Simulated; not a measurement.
Input

```
crystal:
  lattice:
    - [3.15, 0.0, 0.0]
    - [-1.575, 2.7279800219, 0.0]
    - [0.0, 0.0, 3.52]
  atoms:
    - { symbol: Sc, position: [0.0, 0.0, 0.0] }
    - { symbol: B, position: [0.3333333333, 0.6666666667, 0.5] }
    - { symbol: B, position: [0.6666666667, 0.3333333333, 0.5] }
basis:
  ecutwfc: 420
  fft_grid_basis: typed
kpoints:
  mp_grid: { grid: [12, 12, 10] }
hamiltonian:
  xc: lda
scf:
  occupations: { method: gaussian, width: 0.05 }
output:
  forces: true
  stress: true
  eigenvalues: true
  bader: true
  write_density: true
  volumetric_format: npy
  elf: true
```

Run with:

```sh
dft run input.yaml --threads 2 --pin off --max-ram 5120MiB --backend cpu --events-out ev --progress --plain --runs-dir out
```

The picture shows the conventional cell (a = 3.15 Å, b = 3.15 Å, c = 3.52 Å, α = 90.00°, β = 90.00°, γ = 120.00°).

Space group P6/mmm; the calculation finds a residual pressure of about −10 GPa at this fixed cell.

Method: DFT LDA, scalar-relativistic, plane waves, PAW.

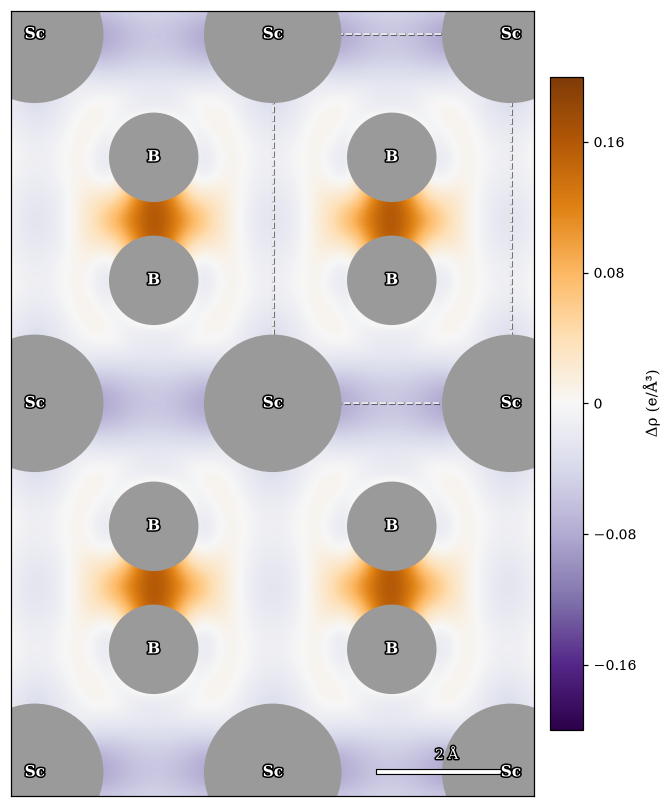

ScB$_{2}$. Bonding charge density, ρ(crystal) − Σ ρ(neutral atoms): a map on the (110) plane of the conventional cell, with grey discs over the atomic cores. Cores are masked to 1.0 Å (Sc) and 0.7 Å (B).

Core electrons are frozen (PAW), so the fields are smoothed inside the atomic spheres.

**Read the map: where is density gained and where lost?**

B–B (1.82 Å): Δρ is +0.16 e/Å³ at the midpoint, where it peaks: a build-up of bond charge.
- B–Sc (2.53 Å): Δρ is about zero at the midpoint, so little or no bond charge builds up halfway.
- Sc–Sc (3.15 Å): Δρ is −0.02 e/Å³ at the midpoint (this contact isn't in the plane drawn).
- Over the whole cell, outside the masked cores, the largest gain, 0.16 e/Å³, lies 0.9 Å from a boron nucleus, and the largest loss lies at the edge of the masked core of Sc.
- In all about 0.13 e an atom is rearranged against the free atoms.
- Bader charges: Sc +1.45 and B −0.73 e. Among metals such charges hang on how the charge between the atoms is shared out.

**Does the calculation give a gap?**

It is a metal at this level of theory.

Time and hardware: the run behind this (3 atoms in its input) took 14 s on 2 threads of Intel Xeon Platinum 8488C (Sapphire Rapids), with a peak memory of 0.39 GiB. The host was shared, so the time is rough. The program was a development build.
